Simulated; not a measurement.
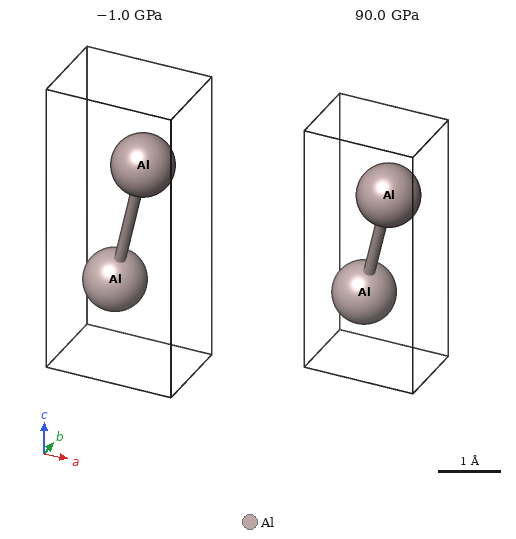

A crystal of Al (set up in P6_3/mmc), relaxed (cell and atoms) at several target pressures. The picture shows the first and the last member. Style: ball-and-stick. Shown: the cell of the calculation, slightly off an axis.

Computed with an electronic-structure code: DFT PBEsol+D3(BJ), scalar-relativistic, plane waves, PAW. (plane-wave cutoff 420 eV; k-point mesh 18 × 18 × 10; occupations gaussian; smearing width 0.1 eV; no spin polarisation; cell and atoms relaxed; force threshold 0.008 eV/Å)

```csv
pressure (GPa),volume (Å³/atom),a (Å),c (Å)
−1.0,15.855,2.801,4.667
0.0,15.669,2.790,4.648
1.0,15.491,2.780,4.630
4.0,15.024,2.752,4.582
12.0,?,?,?
25.0,12.938,2.637,4.296
50.0,11.565,2.539,4.144
90.0,10.230,2.439,3.971
```

One row is withheld. What does the calculation give there?

Murnaghan's form V = V₀(1 + B′P/B₀)^(−1/B′), with V₀ = 15.669 Å³ from the row at zero pressure, fits the other rows with B₀ = 91.3 GPa and B′ = 3.52 (largest miss 0.019 Å³). At 12.0 GPa it gives 15.669 × (1 + 3.52 × 12.0/91.3)^(−1/3.52) = 14.065 Å³ per atom. The calculation gives 14.045 Å³/atom (a = 2.712 Å, c = 4.409 Å). The estimate is 0.020 Å³/atom too high. From the first member to the last: Al–Al 2.839 → 2.434 Å, Al–Al 2.801 → 2.439 Å.

The whole series:

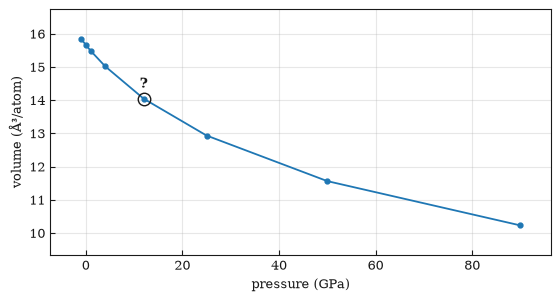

Whether another phase lies lower wasn't checked.

Cost: 8 of the runs behind this (inputs of 2 atoms) took 7 to 60 s of wall time each (median 20 s), on one thread of AMD EPYC (Zen 3) or AMD EPYC 9R45 (Zen 5). Of these: PBEsol+D3(BJ) cell relaxation, 7 s. Launch command: `dft run input.yaml --threads 1 --pin off --max-ram 2560MiB --backend cpu --events-out ev --progress --plain --runs-dir out`. The hosts were shared, and the program was a development build.
